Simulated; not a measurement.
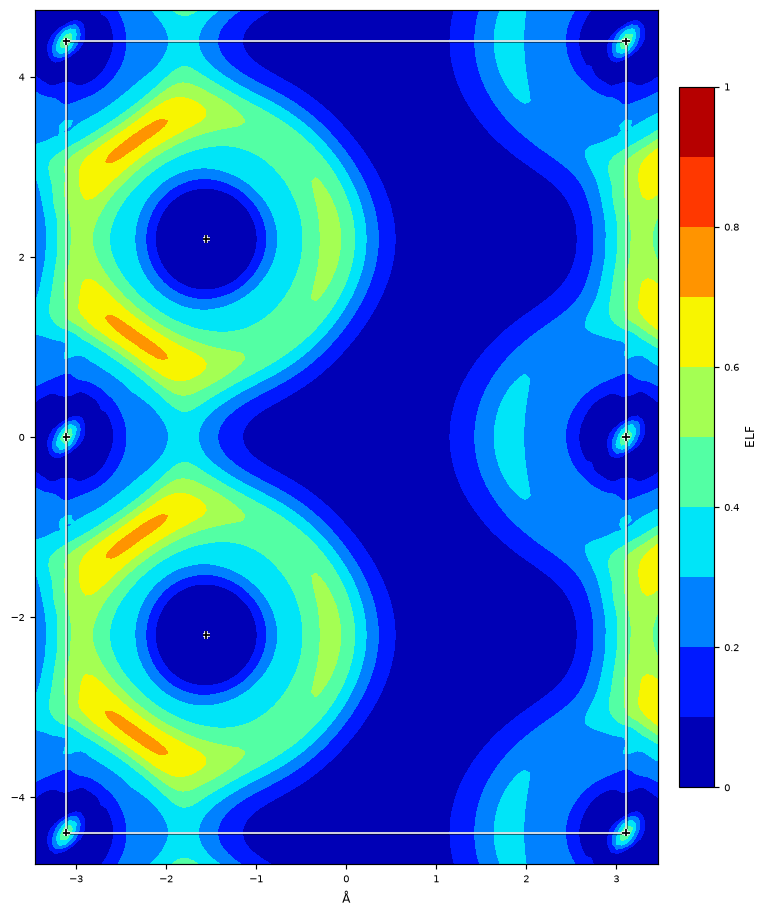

The electron localisation function on a plane through atoms (crosses mark nuclei in the plane).

Computed with DFT PBE, scalar-relativistic, plane waves, PAW.

Candidates:
A. GaSb, a = 6.22 Å, b = 6.22 Å, c = 6.22 Å, α = 90.00°, β = 90.00°, γ = 90.00°. Space group F-43m.
B. Mo, a = 3.16 Å, b = 3.16 Å, c = 3.16 Å, α = 90.00°, β = 90.00°, γ = 90.00°. Space group Im-3m; computed without spin polarisation.
C. Ti2Cd, a = 2.75 Å, b = 2.75 Å, c = 12.89 Å, α = 90.00°, β = 90.00°, γ = 90.00°. Space group I4/mmm; changed on purpose from its base cell (volume × 0.88, shape and atoms relaxed); computed pressure about 15 GPa in this cell; computed without spin polarisation.

Which system is this?

Candidate A: GaSb on the (110) plane of the conventional cell, which holds Ga and Sb. Ga–Sb (2.69 Å): the ELF peaks at about 0.70 between the atoms.

Wall time of the runs: PBE cell relaxation (2 runs), 5.7 to 34 s each; PBE fixed-volume relaxation (3 atoms), 1.8 min. They ran on one thread of Intel Xeon 6975P-C (Granite Rapids). This isn't a like-for-like benchmark. The hosts were shared, so the times are rough. The program was a development build.
